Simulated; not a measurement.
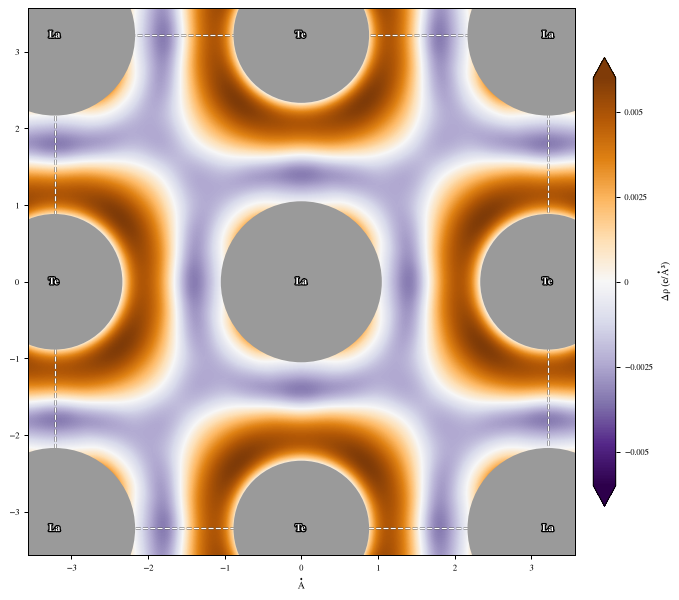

LaTe: difference of two self-consistent densities at the same geometry, ρ(r2SCAN) − ρ(PBE), on the (100) plane of the conventional cell. Grey discs cover the cores, where the PAW densities can't be compared. Cores are masked to 1.0 Å (La) and 0.9 Å (Te).

Space group Fm-3m. Spin-orbit coupling, left out here, splits and shifts the levels of such heavy elements, by tenths of an eV up to several eV.

Both runs: unnamed code, scalar-relativistic, plane waves and PAW, same cutoff, k-points and PAW files (made with PBE).

> What differs between the two levels of theory?

Against PBE, and outside the masked cores, the largest gain, 0.006 e/Å³, lies 1.2 Å from a tellurium nucleus, and the largest loss, 0.003 e/Å³, lies 1.3 Å from a lanthanum nucleus and 1.9 Å from a tellurium one.
Bader charges are La +1.40 and Te −1.40 e with PBE and La +1.49 and Te −1.49 e with r2SCAN.
At this volume the pressure is 1 GPa with PBE and 2 GPa with r2SCAN.

Run times: 21 s (r2SCAN) and 16 s (base cell), on 1 thread of Arm Neoverse N1 (shared host).
